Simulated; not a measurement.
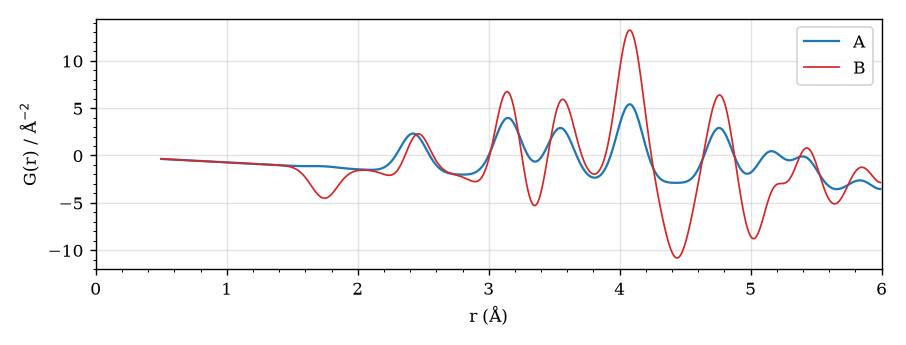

Two calculated pair distribution functions of the same structure of CaGaSiH, one with X-ray weights (atomic numbers) and one with neutron weights (tabulated coherent scattering lengths, natural isotope mix where the element has one), both with peak width σ = 0.10 Å. It is based on a calculation's input based on an entry of the Crystallography Open Database (the cell may be rescaled by a few per cent).

```cif
data_structure
_symmetry_space_group_name_H-M 'P 1'
_symmetry_Int_Tables_number 1
_cell_length_a 4.0830
_cell_length_b 4.0830
_cell_length_c 4.7534
_cell_angle_alpha 90.000
_cell_angle_beta 90.000
_cell_angle_gamma 120.000
_cell_volume 68.63
loop_
_atom_site_label
_atom_site_type_symbol
_atom_site_fract_x
_atom_site_fract_y
_atom_site_fract_z
_atom_site_occupancy
H1 H 0.00000 0.00000 0.92500 1
Si1 Si 0.66667 0.33333 0.43370 1
Ga1 Ga 0.00000 0.00000 0.55680 1
Ca1 Ca 0.33333 0.66667 0.00000 1
```

Question: Which curve is the neutron PDF?

Answer: Curve B is the neutron PDF and A the X-ray PDF. The weight that changes most is that of H–Ga (first at 1.75 Å): 0.01 for X-rays, -0.35 for neutrons. The scattering length of H is negative, so pairs with the other elements point downwards in the neutron curve.

Question: Give the weight with which each partial g(r) enters the total (Faber–Ziman weights, summing to 1).

Answer:
| pair | X-ray | neutron |
| --- | --- | --- |
| H–H | 0.00 | 0.09 |
| H–Si | 0.01 | -0.20 |
| H–Ga | 0.01 | -0.35 |
| H–Ca | 0.01 | -0.23 |
| Si–Si | 0.04 | 0.11 |
| Si–Ga | 0.20 | 0.39 |
| Si–Ca | 0.13 | 0.25 |
| Ga–Ga | 0.22 | 0.35 |
| Ga–Ca | 0.28 | 0.45 |
| Ca–Ca | 0.09 | 0.14 |

Scattering lengths used: H -3.74 fm, Si 4.15 fm, Ga 7.29 fm, Ca 4.70 fm.

Run time: the run behind this (4 atoms in its input) took 82 s of wall time on 2 threads (processor not recorded). The command was `dft run input.yaml --threads 2 --pin off --max-ram 2560MiB --backend cpu --events-out ev --progress --plain --runs-dir out`. The program was a development build.
